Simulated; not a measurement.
# ZrO₂: a failed or faulty run and its cure

System: ZrO₂ (P4₂/nmc, 6 atoms in the cell).
Method of run 1: DFT, PBE, plane waves, PAW.

The structure derives from an entry of the Crystallography Open Database. Text and figures count atoms from 1; the logs count them from 0 in places.

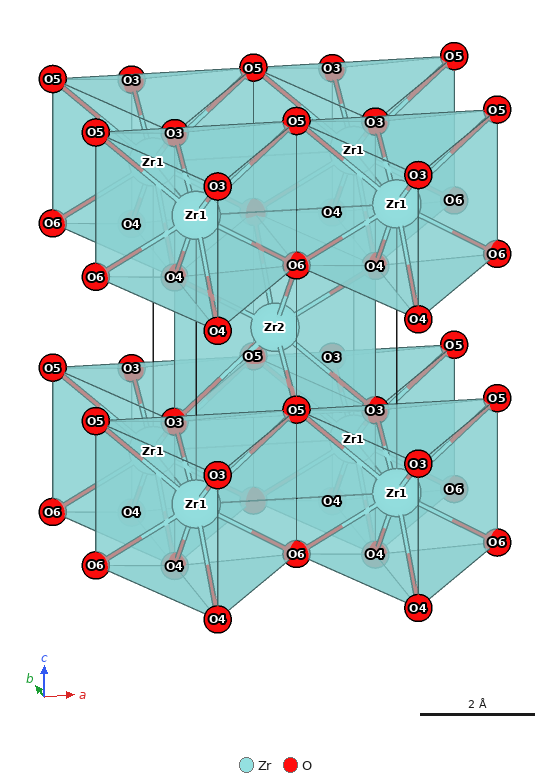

Fig. 1: The structure (polyhedral view of the cell of the calculation, seen slightly off an axis; polyhedra are completed across the faces of the cell; atoms are numbered from 1 in the order of the input).

### The input, run 1
```yaml
crystal:
  lattice:
    - [3.6210708618, 0.0, 0.0]
    - [0.0, 3.6210708618, 0.0]
    - [0.0, 0.0, 5.2824585185]
  atoms:
    - { symbol: Zr, position: [0.0, 0.0, 0.0] }
    - { symbol: Zr, position: [0.5, 0.5, 0.5] }
    - { symbol: O, position: [0.0, 0.5, 0.1927881265] }
    - { symbol: O, position: [0.0, 0.5, 0.6927881265] }
    - { symbol: O, position: [0.5, 0.0, 0.3072118735] }
    - { symbol: O, position: [0.5, 0.0, 0.8072118735] }
basis:
  ecutwfc: 420
kpoints:
  mp_grid: { grid: [6, 6, 4] }
hamiltonian:
  xc: pbe
scf:
  occupations: { method: gaussian, width: 0.05 }
  max_iter: "yes please"
output:
  forces: true
  eigenvalues: true
  stress: true
```

Command:
```bash
dft run input.yaml --threads 1 --pin off --max-ram 2560MiB --backend cpu --events-out ev --progress --plain --runs-dir out
```

Hardware: 1 thread of Arm Neoverse V1, 24 GiB of memory available, shared host.

### Output (run 1)
```
Error: YAML parse error: error: line 21 column 13: invalid u64
  --> <input>:21:13
   |
19 | scf:
20 |   occupations: { method: gaussian, width: 0.05 }
21 |   max_iter: "yes please"
   |             ^ invalid u64
22 | output:
23 |   forces: true
   |
```

**What should be changed in this input?**

A setting was made wrong on purpose: a value of the wrong type. The program refused the input: “YAML parse error: error: line 21 column 13: invalid u64 --> <input>:21:13 | 19 | scf: 20 | occupations: { method: gaussian, width: 0.05 } 21 | max_iter: "yes please" | ^ invalid u64 22 | output: 23 | forces: true |”

A run of the same system that converges differs from this input as follows (lines with − go, lines with + come):
```diff
-  max_iter: "yes please"
```

### Output, shortened to warnings, some set-up lines, iterations and results (run 2)
```
Basis set: ecut = 420 eV, 1345 PW (Γ), exchange–correlation on 50×50×72 points (8 copies of the dense FFT grid, shifted against one another)
Symmetry: 16 space group operations
k-points: 30 of 144
Initial density: superposition of atomic densities (neutral atoms: chi_scale 0, normalization atom), corrected by the library's trained network
[...]
SCF iter   1: F=—  HF=-10647.847166 eV  |F-HF|=—  |Δ(HF+E_count)|=         —  Δρ=3.11e-3  dr2=1.53e-3  ethr=1.77e-3  ⟨swp⟩=4.8  Hψ=3693  notcnv=0
SCF iter   2: F=—  HF=-10647.847037 eV  |F-HF|=—  |Δ(HF+E_count)|=   1.29e-4  Δρ=1.60e-3  dr2=4.24e-4  ethr=3.20e-6  ⟨swp⟩=2.4  Hψ=1698  notcnv=0
SCF iter   3: F=—  HF=-10647.847322 eV  |F-HF|=—  |Δ(HF+E_count)|=   2.85e-4  Δρ=3.12e-4  dr2=4.27e-5  ethr=8.83e-7  ⟨swp⟩=2.0  Hψ=1334  notcnv=0
SCF iter   4: F=—  HF=-10647.847198 eV  |F-HF|=—  |Δ(HF+E_count)|=   1.23e-4  Δρ=8.78e-5  dr2=3.83e-6  ethr=8.89e-8  ⟨swp⟩=2.0  Hψ=1320  notcnv=0
SCF iter   5: F=—  HF=-10647.847201 eV  |F-HF|=—  |Δ(HF+E_count)|=   2.63e-6  Δρ=2.06e-5  dr2=2.05e-7  ethr=7.97e-9  ⟨swp⟩=2.0  Hψ=1224  notcnv=0
SCF iter   6: F=-10647.847201 eV  HF=-10647.847201 eV  |F-HF|=2.92e-8  |Δ(HF+E_count)|=   2.23e-7  Δρ=7.51e-6  dr2=2.88e-8  ethr=2.08e-10  ⟨swp⟩=4.1  Hψ=3137  notcnv=0
SCF 1 converged in 6 iterations: F = -10647.847201 eV  dr2 = 2.88e-8
SCF converged after 6 iterations
Free energy (F): -10647.847201 eV
Harris-Foulkes:  -10647.847201 eV  (|F-HF|=2.92e-8)
Internal energy: -10647.847201 eV  (E = F + TS)
E sigma→0 (E₀):  -10647.847201 eV
Fermi energy:    12.738356 eV
--- Per-component energies (eV) ---
  E_band       = -162.771835
  E_kinetic    = 1372.362542
  E_local      = -2392.075338  (includes V_loc(G=0)·N_el)
  E_nonlocal   = 343.014916
  E_hartree    = 789.053586
  E_xc         = -622.937169
  E_vxc        = -764.291616  (∫ρ·V_xc dr)
  E_paw        = -6537.666062  (= ΣΔE_a)
  E_vpaw       = -299.902662  (= ΣTr[D̂ρ^β])
  E_aug_tail   = 0.010040  (compensation charges beyond the density's cutoff)
  E_ewald      = -3599.609715
  E_smearing   = -0.000000  (= −TS)
  E_closure    = -0.000000  (closes the sum)
  Σ components = -10647.847201   (vs F -10647.847201, Δ=0.00e0)
--- Forces (eV/Å), atoms counted from 1 ---
  atom   1  Zr     0.00000000     0.00000000     0.00000000
  atom   2  Zr     0.00000000     0.00000000     0.00000000
  atom   3  O      0.00000000     0.00000000    -0.00014839
  atom   4  O      0.00000000     0.00000000    -0.00014839
  atom   5  O      0.00000000     0.00000000     0.00014839
  atom   6  O      0.00000000     0.00000000     0.00014839
  max |Σ_I F_I| component: 0.00e0 eV/Å
--- Stress (GPa, compression-positive) ---
        0.000023       0.000000       0.000000
        0.000000       0.000023       0.000000
        0.000000       0.000000       0.023860
  P = ⅓ Tr σ = 0.0080 GPa (0.080 kbar)
```

### The two runs side by side

| quantity | run 1 | run 2 |
| --- | --- | --- |
| outcome | refused | converged |
| free energy per atom (eV) | – | −1774.6412 |
| gap on the mesh (eV) | – | 4.06 |
| pressure (GPa) | – | 0.01 |
| volume per atom (Å³) | – | 11.54 |
| largest force (eV/Å) | – | 0.000 |
| SCF iterations | – | 6 |
| irreducible k-points | – | 30 |
| plane waves at Γ | – | 1345 |
